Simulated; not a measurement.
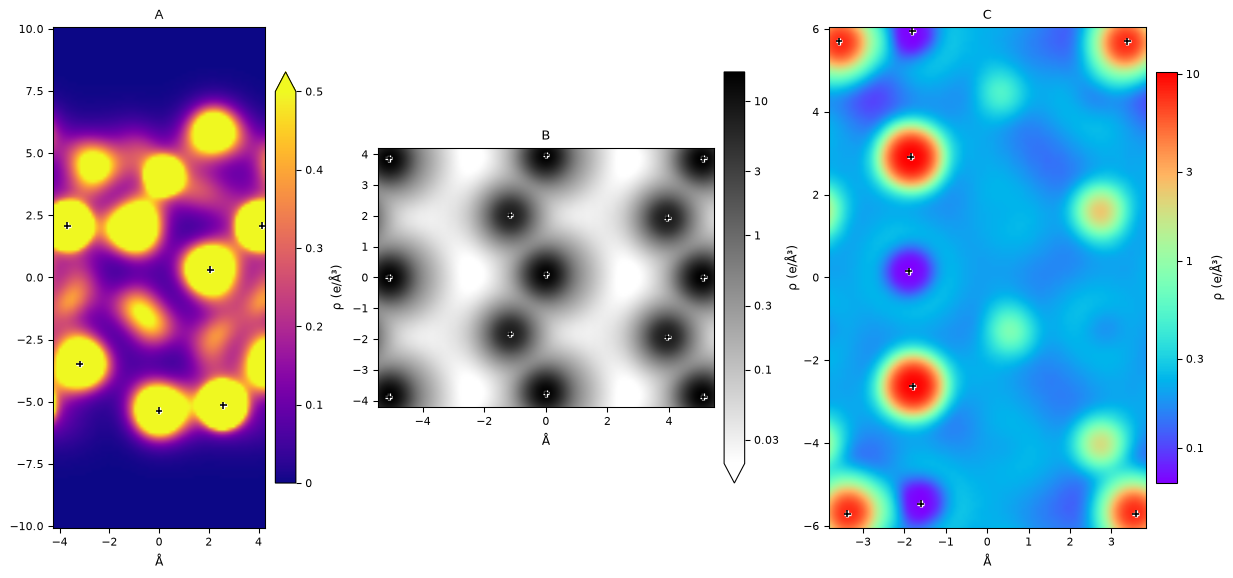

The valence charge density (pseudo) of 3 systems, each on a plane through atoms (crosses mark nuclei in the plane).

Level of theory: DFT PBE, scalar-relativistic, plane waves, PAW.

System 1: TaAs$_{2}$ (slab), the (11̄0) plane of the calculation cell, a cut from vacuum to vacuum. 

System 2: Ti$_{8}$Al$_{8}$O (cell with a defect), the (110) plane of the calculation cell. Computed without spin polarisation.

```
Ti Al O
1.0
     5.64328    0.00000    4.07827
     0.00000   -5.64328   -4.07827
     0.00000    5.64328   -4.07827
Ti Al O
8 8 1
Direct
  0.25468 0.49217 0.25167
  0.25231 0.26618 0.51561
  0.25930 0.74085 0.99029
  0.25468 0.00228 0.74165
  0.74721 0.23848 0.99798
  0.74262 0.48251 0.73193
  0.74958 0.01485 0.26427
  0.74721 0.74853 0.48789
  0.50493 0.75147 0.74803
  0.50494 0.49861 0.00089
  0.49696 0.99461 0.49692
  0.49696 0.24748 0.24404
  0.00097 0.49993 0.50225
  0.00096 0.73565 0.26844
  0.00096 0.25282 0.74935
  0.00092 0.01897 0.98505
  0.00096 0.77781 0.02725
```

System 3: SnO, the (110) plane of the conventional cell. Space group Cmce; a structure from a database of computed crystals, not necessarily the ambient phase.

Question: Match each panel to its system.

Answer: Panel A is system 1, TaAs$_{2}$: the plane holds Ta and As. Ta–As (2.59 Å): ρ is about 0.48 e/Å³ halfway. Panel B is system 3, SnO: the plane holds Sn and O. Sn–O (2.26 Å): ρ at the midpoint is about 0.44 e/Å³. Panel C is system 2, Ti$_{8}$Al$_{8}$O: the plane holds Ti, Al and O. Al–O (1.79 Å): ρ at the midpoint is about 0.71 e/Å³.

Wall times: PBE single point (8 atoms), 50 s on 2 threads; PBE relaxation (2 runs, 17 to 24 atoms), 2.8 to 65 min each on 2 to 4 threads. They ran on Intel Xeon at 2.5 GHz (Skylake/Cascade Lake). Launch command of the longest: `dft run input.yaml --threads 2 --pin off --max-ram 5120MiB --backend cpu --events-out ev --progress --plain --runs-dir out`. Each time covers all that its run computed. The hosts were shared with other jobs. The program was a development build.
